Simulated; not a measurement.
**Geometry relaxation of ZnO**

ZnO (P6₃mc, 4 atoms in the cell), computed with DFT PBEsol, scalar-relativistic, plane waves, PAW, no spin polarisation.

The structure derives from a Materials Project entry. Figures and captions count atoms from 1; the log counts them from 0 in places.

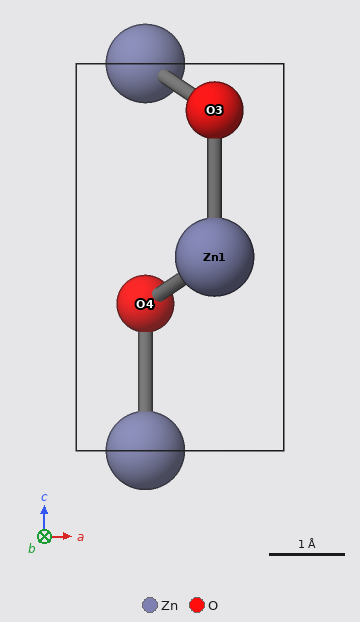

The starting structure (ball-and-stick view of the cell of the calculation, along the b axis; atoms are numbered from 1 in the order of the input). An atom can appear more than once, as a periodic image.

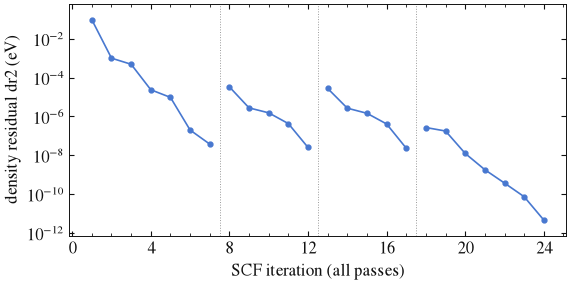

Convergence of the self-consistent field: density residual dr2 against the SCF iteration. The dotted lines part the SCF passes of the relaxation: geometry steps, rejected trials and re-solves on a re-selected basis. The passes take 7, 5, 5 and 7 iterations.

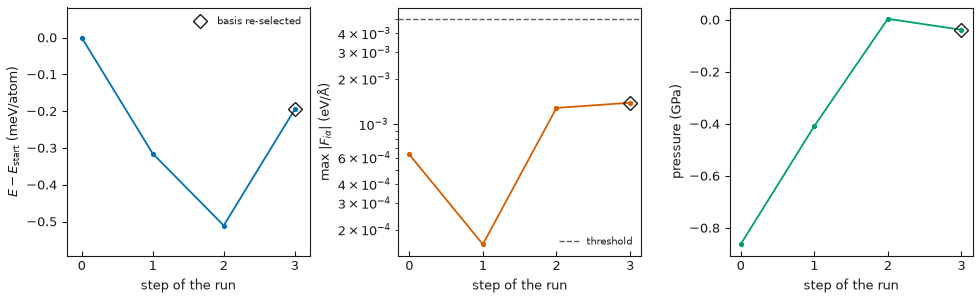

Progress of the relaxation, step by step (the first geometry is step 0 here and step 1 in the log). The atoms keep their places relative to the cell (all moves are under 0.005 Å). The energy falls by 0.5 meV per atom in 2 geometry steps. Largest force component: 0.00063 eV/Å at the start, 0.0014 eV/Å at the end. The pressure goes from −0.86 to −0.04 GPa. A last SCF at the same geometry on a re-selected plane-wave basis shifts the energy by +0.3 meV per atom.

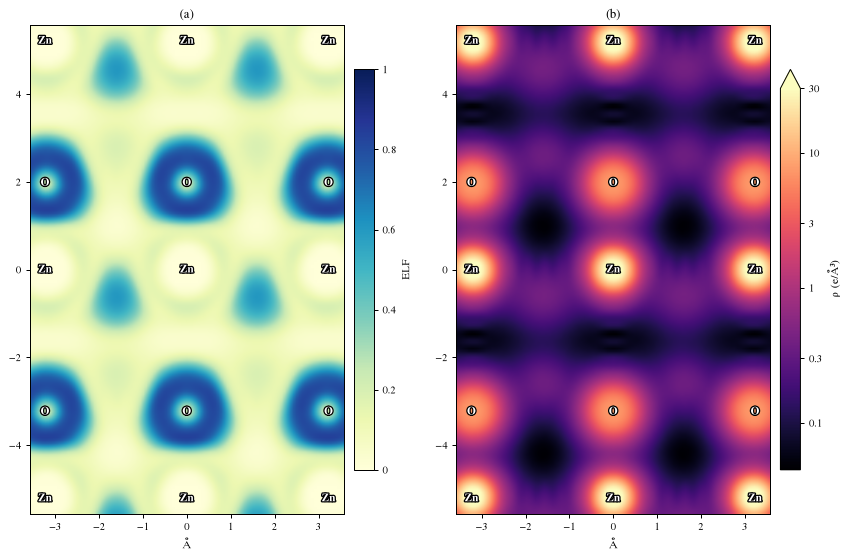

(a) ELF; (b) valence charge density (pseudo) on the (010) plane of the conventional cell. Zn–O (1.98 Å): the density is about 0.6 e/Å³ at the midpoint; the ELF is about 0.25 at the midpoint. Away from the nuclei the density in this plane falls to 0.04 e/Å³ at its lowest. The plotted fields are those of the smooth pseudo-waves, so they aren't physical inside the PAW spheres.

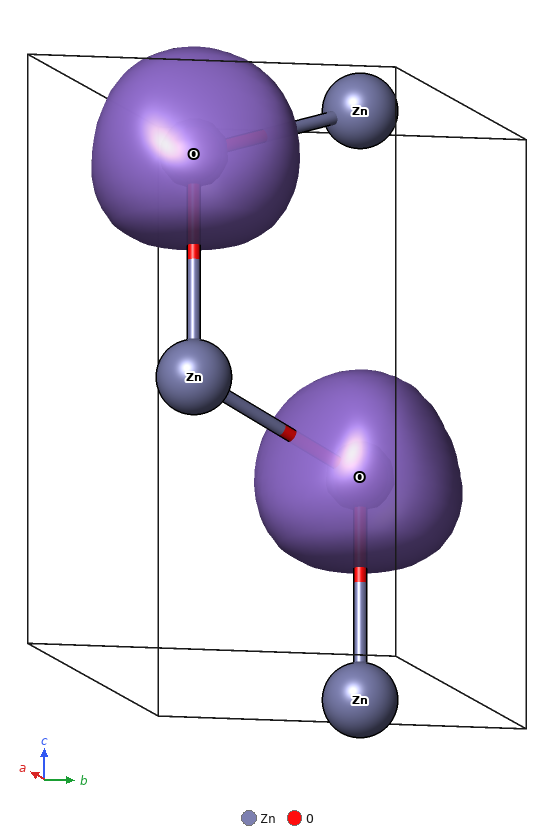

Isosurface of the ELF at 0.6 (purple), seen at an oblique angle. Core shells and regions of very low density are left out. Sticks mark near contacts. The outline is the cell set on symmetry axes. Profiles from the grid: Zn–O (1.97 Å): the ELF is about 0.25 at the midpoint.

These pictures come from the run below.

**The input**
```yaml
crystal:
  lattice:
    - [3.2373510235, 0.0, 0.0]
    - [-1.6186755117, 2.8036282273, 0.0]
    - [0.0, 0.0, 5.2220613]
  atoms:
    - { symbol: Zn, position: [0.66666667, 0.33333333, 0.5005917] }
    - { symbol: Zn, position: [0.33333333, 0.66666667, 0.0005917] }
    - { symbol: O, position: [0.66666667, 0.33333333, 0.8797183] }
    - { symbol: O, position: [0.33333333, 0.66666667, 0.3797183] }
basis:
  ecutwfc: 420
kpoints:
  mp_grid: { grid: [9, 9, 6] }
hamiltonian:
  xc: pbesol
scf:
  occupations: { method: gaussian, width: 0.02 }
output:
  forces: true
  stress: true
  eigenvalues: true
  write_density: true
  write_potential: true
  elf: true
  volumetric_format: npy
relax:
  adjacent_minimum: "off"
  f_tol: 0.005
  max_steps: 80
  cell: { stress_tol: 0.05 }
```

Command:
```bash
dft run input.yaml --threads 8 --pin off --max-ram 16384MiB --backend cpu --events-out ev --progress --plain --runs-dir out
```

**What the program printed**
```
Engine: dft, aarch64-unknown-linux-gnu
Pseudopotentials: kind: paw
Pseudopotential: Zn, paw, valence charge 12, recommended cutoff 420 eV (normal), Zn.paw
Pseudopotential: O, paw, valence charge 6, recommended cutoff 420 eV (normal), O.paw
Functional definition: PBEsol
  exchange = pbesol_x
  correlation = pbesol_c
Crystal: 4 atoms, lattice volume = 47.397 Å³
Basis set: ecut = 420 eV, 941 PW (Γ), exchange–correlation on 48×48×72 points (8 copies of the dense FFT grid, shifted against one another)
Bands: 22, of which v1, the nominal top of the filled ones, is band 18 counted from 1 (17 counted from 0)
Symmetry: 12 space group operations
Space group: P63mc (ITA 186), of the structure as read, at distance tolerance 3.6e-5 Å
k-points: 48 of 486 (time reversal used)
Non-local potential: Zn, projectors of the file, l = 0: 2, l = 1: 2, l = 2: 3, l = 3: 1
Non-local potential: O, projectors of the file, l = 0: 2, l = 1: 2, l = 2: 1
PAW form: soft (Blöchl's): semilocal exchange-correlation on the pseudo side does not see the compensation charge
PAW frozen core: Zn, regenerated for the run's functional, and the local potential with it (the file was generated under x = pbe(κ = 0.804, μ = 0.2195149727645171), c = pbe(β = 0.06672455060314922))
PAW frozen core: O, regenerated for the run's functional, and the local potential with it (the file was generated under x = pbe(κ = 0.804, μ = 0.2195149727645171), c = pbe(β = 0.06672455060314922))
PAW one-centre angular grid: Zn, 590 points (default); XC on 64 Gauss nodes
PAW one-centre angular grid: O, 110 points (default); XC on 64 Gauss nodes
Initial density: superposition of atomic densities (neutral atoms: chi_scale 0, normalization atom), corrected by the library's trained network
Initial wavefunctions: pseudopotential atomic-orbital guess
Functional: x = pbesol(κ = 0.804, μ = 0.12345679012345678), c = pbesol(β = 0.046)
SCF iter   1: F=—  HF=-7684.281851 eV  |F-HF|=—  |Δ(HF+E_count)|=         —  Δρ=1.58e-2  dr2=9.49e-2  ethr=1.77e-3  ⟨swp⟩=6.0  Hψ=4778  notcnv=0
preconditioner: auto → Resta (q_TF=auto, 2.606 Å⁻¹)  ε∞=7.6  [insulator: Δε(μ)=0.556 eV  Ē_g=12.573 eV  σ=0.020 eV  W_gap=1.00  n_scr=22 (ndim 8)  ℏωp=32.4 eV  f_vac=0.034  D(μ)=0.00/eV (n_scr^D=0)  ε∞_Penn≈7.6]
SCF iter   2: F=—  HF=-7684.257131 eV  |F-HF|=—  |Δ(HF+E_count)|=   2.47e-2  Δρ=2.08e-3  dr2=1.00e-3  ethr=2.64e-4  ⟨swp⟩=3.0  Hψ=2481  notcnv=0
SCF iter   3: F=—  HF=-7684.257132 eV  |F-HF|=—  |Δ(HF+E_count)|=   1.62e-6  Δρ=1.16e-3  dr2=4.85e-4  ethr=2.79e-6  ⟨swp⟩=1.1  Hψ=1085  notcnv=0
SCF iter   4: F=—  HF=-7684.257136 eV  |F-HF|=—  |Δ(HF+E_count)|=   4.03e-6  Δρ=2.83e-4  dr2=2.36e-5  ethr=1.35e-6  ⟨swp⟩=2.0  Hψ=1821  notcnv=0
SCF iter   5: F=—  HF=-7684.257147 eV  |F-HF|=—  |Δ(HF+E_count)|=   1.05e-5  Δρ=1.51e-4  dr2=9.55e-6  ethr=6.56e-8  ⟨swp⟩=2.0  Hψ=1824  notcnv=0
SCF iter   6: F=—  HF=-7684.257144 eV  |F-HF|=—  |Δ(HF+E_count)|=   3.05e-6  Δρ=2.39e-5  dr2=1.99e-7  ethr=2.65e-8  ⟨swp⟩=2.0  Hψ=1824  notcnv=0
SCF iter   7: F=-7684.257144 eV  HF=-7684.257144 eV  |F-HF|=5.12e-8  |Δ(HF+E_count)|=   3.54e-7  Δρ=9.15e-6  dr2=3.75e-8  ethr=2.78e-10  ⟨swp⟩=9.0  Hψ=7473  notcnv=0
SCF 1 converged in 7 iterations: F = -7684.257144 eV  dr2 = 3.75e-8
  greatest PAW one-centre occupation: 0.987 electrons in one spin orbital (limit 2), on the Zn atom at site 0 (counted from 0), in its partial waves of l = 2
relax step   1: F+E_penalty+E_count = -7684.25714406 eV  Δ(F+E_penalty+E_count) = +0.000e0 eV  max|allowed force component| = 6.309e-4 eV/Å  Δτ_max = 0.0000 Å  P = -0.863 GPa  Ω = 47.397 Å³  (7 SCF iters, dr2 threshold 1.00e-7 eV, accepted)
Crystal: 4 atoms, lattice volume = 47.253 Å³
Initial density: handed on by an earlier stage of this run
Initial wavefunctions: those handed on with the density
iter 1 solved again at ethr=9.92e-8 eV; its pass at ethr=3.10e-3 eV (dr2=3.57e-5 eV) is discarded
SCF iter   1: F=—  HF=-7684.258419 eV  |F-HF|=—  |Δ(HF+E_count)|=         —  Δρ=2.87e-4  dr2=3.32e-5  ethr=9.92e-8  ⟨swp⟩=2.0  Hψ=5198  notcnv=0
preconditioner: auto → Resta (q_TF=auto, 2.607 Å⁻¹)  ε∞=7.6  [insulator: Δε(μ)=0.704 eV  Ē_g=12.642 eV  σ=0.020 eV  W_gap=1.00  n_scr=22 (ndim 8)  ℏωp=32.4 eV  f_vac=0.030  D(μ)=0.00/eV (n_scr^D=0)  ε∞_Penn≈7.6]
SCF iter   2: F=—  HF=-7684.258405 eV  |F-HF|=—  |Δ(HF+E_count)|=   1.40e-5  Δρ=9.11e-5  dr2=2.75e-6  ethr=9.22e-8  ⟨swp⟩=2.0  Hψ=1843  notcnv=0
SCF iter   3: F=—  HF=-7684.258405 eV  |F-HF|=—  |Δ(HF+E_count)|=   1.42e-7  Δρ=5.35e-5  dr2=1.53e-6  ethr=1.11e-9  ⟨swp⟩=9.6  Hψ=9060  notcnv=0
SCF iter   4: F=—  HF=-7684.258405 eV  |F-HF|=—  |Δ(HF+E_count)|=   2.19e-7  Δρ=3.76e-5  dr2=4.27e-7  ethr=4.24e-9  ⟨swp⟩=2.1  Hψ=1802  notcnv=0
SCF iter   5: F=-7684.258405 eV  HF=-7684.258405 eV  |F-HF|=2.03e-8  |Δ(HF+E_count)|=   2.64e-8  Δρ=9.30e-6  dr2=2.53e-8  ethr=1.11e-9  ⟨swp⟩=8.6  Hψ=7218  notcnv=0
SCF 2 converged in 5 iterations: F = -7684.258405 eV  dr2 = 2.53e-8
  Residual-converged pass: ⟨swp⟩=1.0  Hψ=1248  notcnv=0  max |occ|·‖R‖ = 7.0e-9 eV (tolerance 1.0e-8 eV)  dr2=2.53e-8  dr2_onsite=1.36e-8  max |Δocc| = 1.5e-144
relax step   2: F+E_penalty+E_count = -7684.25840506 eV  Δ(F+E_penalty+E_count) = -1.261e-3 eV  max|allowed force component| = 1.604e-4 eV/Å  Δτ_max = 0.0001 Å  P = -0.409 GPa  Ω = 47.253 Å³  energy of the carried Pulay correction = +6.854e-4 eV  (5 SCF iters, dr2 threshold 4.00e-7 eV, accepted)
Crystal: 4 atoms, lattice volume = 47.124 Å³
iter 1 solved again at ethr=8.06e-8 eV; its pass at ethr=3.10e-3 eV (dr2=2.90e-5 eV) is discarded
SCF iter   1: F=—  HF=-7684.259200 eV  |F-HF|=—  |Δ(HF+E_count)|=         —  Δρ=2.59e-4  dr2=2.76e-5  ethr=8.06e-8  ⟨swp⟩=2.0  Hψ=5191  notcnv=0
preconditioner: auto → Resta (q_TF=auto, 2.609 Å⁻¹)  ε∞=7.6  [insulator: Δε(μ)=0.707 eV  Ē_g=12.661 eV  σ=0.020 eV  W_gap=1.00  n_scr=22 (ndim 8)  ℏωp=32.5 eV  f_vac=0.030  D(μ)=0.00/eV (n_scr^D=0)  ε∞_Penn≈7.6]
SCF iter   2: F=—  HF=-7684.259187 eV  |F-HF|=—  |Δ(HF+E_count)|=   1.26e-5  Δρ=8.59e-5  dr2=2.66e-6  ethr=7.68e-8  ⟨swp⟩=2.0  Hψ=1837  notcnv=0
SCF iter   3: F=—  HF=-7684.259187 eV  |F-HF|=—  |Δ(HF+E_count)|=   2.70e-8  Δρ=5.06e-5  dr2=1.45e-6  ethr=1.11e-9  ⟨swp⟩=9.5  Hψ=9015  notcnv=0
SCF iter   4: F=—  HF=-7684.259187 eV  |F-HF|=—  |Δ(HF+E_count)|=   2.91e-7  Δρ=3.61e-5  dr2=4.09e-7  ethr=4.02e-9  ⟨swp⟩=2.1  Hψ=1810  notcnv=0
SCF iter   5: F=-7684.259187 eV  HF=-7684.259187 eV  |F-HF|=1.87e-8  |Δ(HF+E_count)|=   1.46e-8  Δρ=8.79e-6  dr2=2.30e-8  ethr=1.11e-9  ⟨swp⟩=8.6  Hψ=7239  notcnv=0
SCF 3 converged in 5 iterations: F = -7684.259187 eV  dr2 = 2.30e-8
  greatest PAW one-centre occupation: 0.987 electrons in one spin orbital (limit 2), on the Zn atom at site 1 (counted from 0), in its partial waves of l = 2
relax step   3: F+E_penalty+E_count = -7684.25918732 eV  Δ(F+E_penalty+E_count) = -7.823e-4 eV  max|allowed force component| = 1.282e-3 eV/Å  Δτ_max = 0.0002 Å  P = +0.004 GPa  Ω = 47.124 Å³  energy of the carried Pulay correction = +1.301e-3 eV  (5 SCF iters, dr2 threshold 4.00e-7 eV, accepted)
Initial wavefunctions: pseudopotential atomic-orbital guess (no wavefunctions were taken with the density)
iter 1 solved again at ethr=1.46e-7 eV; its pass at ethr=3.10e-3 eV (dr2=5.25e-5 eV) is discarded
SCF iter   1: F=—  HF=-7684.257930 eV  |F-HF|=—  |Δ(HF+E_count)|=         —  Δρ=5.62e-5  dr2=2.68e-7  ethr=1.46e-7  ⟨swp⟩=3.1  Hψ=7509  notcnv=0
preconditioner: auto → Resta (q_TF=auto, 2.609 Å⁻¹)  ε∞=7.6  [insulator: Δε(μ)=0.704 eV  Ē_g=12.659 eV  σ=0.020 eV  W_gap=1.00  n_scr=22 (ndim 8)  ℏωp=32.5 eV  f_vac=0.030  D(μ)=0.00/eV (n_scr^D=0)  ε∞_Penn≈7.6]
SCF iter   2: F=—  HF=-7684.257925 eV  |F-HF|=—  |Δ(HF+E_count)|=   5.05e-6  Δρ=3.30e-5  dr2=1.77e-7  ethr=7.44e-10  ⟨swp⟩=2.0  Hψ=1921  notcnv=0
SCF iter   3: F=—  HF=-7684.257925 eV  |F-HF|=—  |Δ(HF+E_count)|=   4.16e-8  Δρ=1.16e-5  dr2=1.24e-8  ethr=4.92e-10  ⟨swp⟩=2.5  Hψ=1884  notcnv=0
SCF iter   4: F=—  HF=-7684.257925 eV  |F-HF|=—  |Δ(HF+E_count)|=   4.47e-9  Δρ=2.62e-6  dr2=1.80e-9  ethr=3.44e-11  ⟨swp⟩=2.0  Hψ=1838  notcnv=0
SCF iter   5: F=—  HF=-7684.257925 eV  |F-HF|=—  |Δ(HF+E_count)|=  6.00e-11  Δρ=9.56e-7  dr2=3.69e-10  ethr=5.00e-12  ⟨swp⟩=2.0  Hψ=1836  notcnv=0
SCF iter   6: F=—  HF=-7684.257925 eV  |F-HF|=—  |Δ(HF+E_count)|=  6.40e-10  Δρ=3.56e-7  dr2=7.32e-11  ethr=1.03e-12  ⟨swp⟩=2.0  Hψ=1723  notcnv=0
SCF iter   7: F=-7684.257925 eV  HF=-7684.257925 eV  |F-HF|=5.46e-12  |Δ(HF+E_count)|=  5.46e-11  Δρ=9.88e-8  dr2=4.60e-12  ethr=1.00e-12  ⟨swp⟩=5.1  Hψ=4730  notcnv=0
SCF 4 converged in 7 iterations: F = -7684.257925 eV  dr2 = 4.60e-12
relax step   4: F+E_penalty+E_count = -7684.25792509 eV  Δ(F+E_penalty+E_count) = +1.262e-3 eV  max|allowed force component| = 1.388e-3 eV/Å  Δτ_max = 0.0000 Å  P = -0.039 GPa  Ω = 47.124 Å³  stress off target by 4.20e-2 GPa  SCF on the basis re-selected at this cell (its energy is not comparable with the rows above)  (7 SCF iters)
basis re-selected at this cell: Δ(F+E_penalty+E_count) = +1.262e-3 eV, ΔP = -0.043 GPa vs the last step (what re-selecting the basis moved, of the pressure what is left beyond the Pulay correction that the steps carried, after the strain that the cell walked since its last selection, with what the two solves' SCF thresholds leave and, on support functions, any second-order correction that the steps lacked; it is no measure of the basis error at this ecutwfc). This SCF's stress stands 4.20e-2 GPa from its target on what of the cell is left free (relax.cell.stress_tol is 5.00e-2 GPa) and its largest allowed force component is 1.39e-3 eV/Å (relax.f_tol is 5.00e-3 eV/Å): within both
SCF converged after 7 iterations
Free energy (F): -7684.257925 eV
Harris-Foulkes:  -7684.257925 eV  (|F-HF|=5.46e-12)
Internal energy: -7684.257925 eV  (E = F + TS)
E sigma→0 (E₀):  -7684.257925 eV
Fermi energy:    7.572871 eV
--- Per-component energies (eV) ---
  E_band       = 63.735046
  E_kinetic    = 610.776641
  E_local      = -3986.462018  (includes V_loc(G=0)·N_el)
  E_nonlocal   = 1338.104352
  E_hartree    = 1633.978465
  E_xc         = -415.061988
  E_vxc        = -289.596622  (∫ρ·V_xc dr)
  E_paw        = -3894.558308  (= ΣΔE_a)
  E_vpaw       = -877.048395  (= ΣTr[D̂ρ^β])
  E_aug_tail   = 0.004186  (compensation charges beyond the density's cutoff)
  E_ewald      = -2972.704540
  E_core_change = 1.665286  (= ΣΔE_core)
  E_smearing   = -0.000000  (= −TS)
  E_closure    = -0.000000  (closes the sum)
  Σ components = -7684.257925   (vs F -7684.257925, Δ=0.00e0)
--- Forces (eV/Å), atoms counted from 1 ---
  atom   1  Zn     0.00000000    -0.00000000     0.00138815
  atom   2  Zn    -0.00000000     0.00000000     0.00138815
  atom   3  O     -0.00000000     0.00000000    -0.00138812
  atom   4  O      0.00000000    -0.00000000    -0.00138812
  max |Σ_I F_I| component: 4.28e-8 eV/Å
--- Stress (GPa, compression-positive) ---
       -0.041973       0.000000      -0.000000
        0.000000      -0.041973       0.000000
       -0.000000       0.000000      -0.031947
  P = ⅓ Tr σ = -0.0386 GPa (-0.386 kbar)
--- Band table (eV; the first three rows and the last of 48) ---
  k-point 0: bands = ["-10.8880", "-10.1305", "1.4356", "1.4439", "1.4439", "1.4884", "1.6395", "1.6395", "2.6626", "2.6626", "2.8794", "2.8794", "3.1575", "6.4101", "6.4101", "7.1254", "7.2207", "7.2207", "7.9247", "12.3949", "15.3245", "20.0819"]
  k-point 1: bands = ["-10.8400", "-10.1842", "1.3347", "1.4336", "1.4510", "1.4510", "1.6195", "1.6195", "2.6824", "2.6824", "2.8711", "2.8711", "3.4580", "6.4654", "6.4654", "6.5505", "7.1679", "7.1679", "8.5881", "12.1528", "15.5399", "20.0849"]
  k-point 2: bands = ["-10.7072", "-10.3287", "1.2089", "1.3086", "1.4741", "1.4741", "1.5706", "1.5706", "2.7331", "2.7331", "2.8429", "2.8429", "4.1387", "5.7537", "6.6157", "6.6157", "7.0213", "7.0213", "9.5937", "11.5091", "16.1647", "18.6017"]
  k-point 47: bands = ["-9.9820", "-9.9820", "1.3959", "1.3959", "1.6351", "1.6351", "2.2197", "2.2197", "2.6654", "2.6654", "3.2092", "3.2092", "3.4663", "3.4663", "4.4723", "4.4723", "5.9367", "5.9367", "15.0976", "15.0976", "15.1551", "15.1551"]
--- Relaxed structure (3 steps of the walk, 3 accepted, 1 SCFs on fresh bases) ---
  F+E_penalty+E_count = -7684.25792509 eV   max|allowed force component| = 1.388e-3 eV/Å   (the final SCF, on the basis selected at the relaxed cell)
  cell:  # Å, volume = 47.1238 Å³
    - [3.230516750948424, -2.880662555941661e-11, 6.8016486531613e-34]
    - [-1.6152583754492649, 2.7977095736869053, -3.3075726032364937e-34]
    - [1.1203097680620316e-33, 1.736914369088421e-35, 5.21393629179306]
  atoms:
    - { symbol: Zn, position: [0.6666666666666667, 0.33333333333333337, 0.5006385777084712] }
    - { symbol: Zn, position: [0.33333333333333337, 0.6666666666666666, 0.0006385777084711598] }
    - { symbol: O, position: [0.6666666666666667, 0.33333333333333337, 0.879671422291529] }
    - { symbol: O, position: [0.33333333333333337, 0.6666666666666666, 0.3796714222915289] }
```

**Trajectory as extended XYZ (Å, eV, eV/Å), 4 frames, from step=1 to step=4**
```
4
Lattice="3.2374 0.0000 0.0000 -1.6187 2.8036 0.0000 0.0000 0.0000 5.2221" Properties=species:S:1:pos:R:3:forces:R:3 step=1 energy=-7684.25714 pressure_GPa=-0.86
Zn    1.6187    0.9345    2.6141    0.0000   0.0000  -0.0006
Zn    0.0000    1.8691    0.0031    0.0000   0.0000  -0.0006
O     1.6187    0.9345    4.5939    0.0000   0.0000   0.0006
O     0.0000    1.8691    1.9829    0.0000   0.0000   0.0006
4
Lattice="3.2338 0.0000 0.0000 -1.6169 2.8006 0.0000 0.0000 0.0000 5.2175" Properties=species:S:1:pos:R:3:forces:R:3 step=2 energy=-7684.25840 pressure_GPa=-0.41
Zn    1.6169    0.9335    2.6119    0.0000   0.0000   0.0001
Zn    0.0000    1.8671    0.0032    0.0000   0.0000   0.0001
O     1.6169    0.9335    4.5898    0.0000   0.0000  -0.0002
O     0.0000    1.8671    1.9811    0.0000   0.0000  -0.0002
4
Lattice="3.2305 0.0000 0.0000 -1.6153 2.7977 0.0000 0.0000 0.0000 5.2139" Properties=species:S:1:pos:R:3:forces:R:3 step=3 energy=-7684.25919 pressure_GPa=0.00
Zn    1.6153    0.9326    2.6103    0.0000   0.0000   0.0013
Zn    0.0000    1.8651    0.0033    0.0000   0.0000   0.0013
O     1.6153    0.9326    4.5866    0.0000   0.0000  -0.0013
O     0.0000    1.8651    1.9796    0.0000   0.0000  -0.0013
4
Lattice="3.2305 0.0000 0.0000 -1.6153 2.7977 0.0000 0.0000 0.0000 5.2139" Properties=species:S:1:pos:R:3:forces:R:3 step=4 energy=-7684.25792 pressure_GPa=-0.04
Zn    1.6153    0.9326    2.6103    0.0000   0.0000   0.0014
Zn    0.0000    1.8651    0.0033    0.0000   0.0000   0.0014
O     1.6153    0.9326    4.5866    0.0000   0.0000  -0.0014
O     0.0000    1.8651    1.9796    0.0000   0.0000  -0.0014
```

**Summary**

- outcome: converged
- space group (tolerance 0.01 Å): P6₃mc (186)
- electrons treated: 36
- free energy: −7684.2579 eV
- Fermi energy: 7.573 eV
- gap on the k-point mesh: 0.70 eV
- pressure: −0.04 GPa
- final volume: 47.12 Å³
- largest force (length of the vector) at the end: 0.001 eV/Å
- final cell: a = 3.231 Å, b = 3.231 Å, c = 5.214 Å, α = 90.00°, β = 90.00°, γ = 120.00°
- hardware: 8 threads of Arm Neoverse V1, 24 GiB of memory available, shared host
- wall time: 3.7 s (CPU time 26 s)
- peak memory: 0.38 GiB
